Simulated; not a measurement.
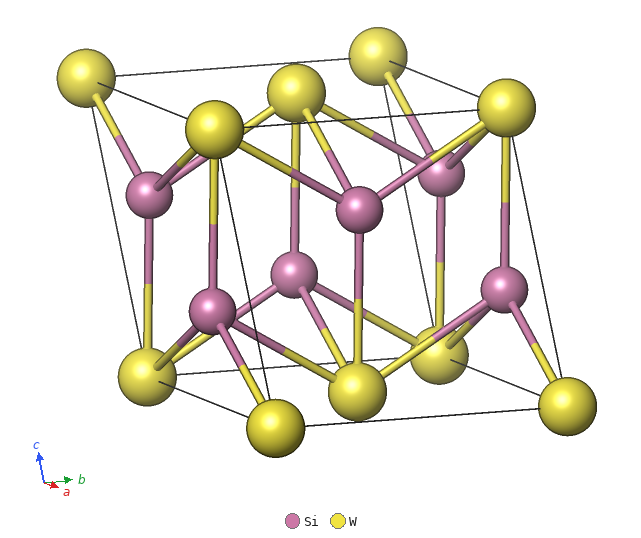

This ball-and-stick model is shown slightly off an axis. The box is the conventional unit cell; atoms on or close to its faces, edges and corners are drawn wherever they repeat.

The box has a = 4.59 Å, b = 4.50 Å, c = 4.50 Å, α = 90.00°, β = 119.00°, γ = 90.00°.

What is the formula unit?

Answer. Si2W. The cell holds 4 Si, 2 W, counting shared atoms by their share.

Which Bravais lattice does it have?

Answer. Base-centred monoclinic.

What space-group symmetry does the structure have?

Answer. C2/m (No. 12), with Si on 4i and W on 2a.

Is the bonded network molecular, chain-like, layered or three-dimensional?

Answer. The bonds build a three-dimensional framework.

Origin of the cell: a structure as deposited in the Crystallography Open Database. The cell was then strained or its atoms displaced on purpose. The program was used for an electronic-structure calculation on it.

At this level of theory the cell isn't at rest (stretched, at -7 GPa), so its distances can differ from those at equilibrium, the more so the softer the solid.

Run time: the run behind this (3 atoms in its input) took 16 s on one thread of Arm Neoverse V2, with a peak memory of 0.55 GiB. Launch command: `dft run input.yaml --threads 1 --pin off --max-ram 6144MiB --backend cpu --events-out ev --progress --plain --runs-dir out`. The host was shared, so the time is rough. The program was a development build.
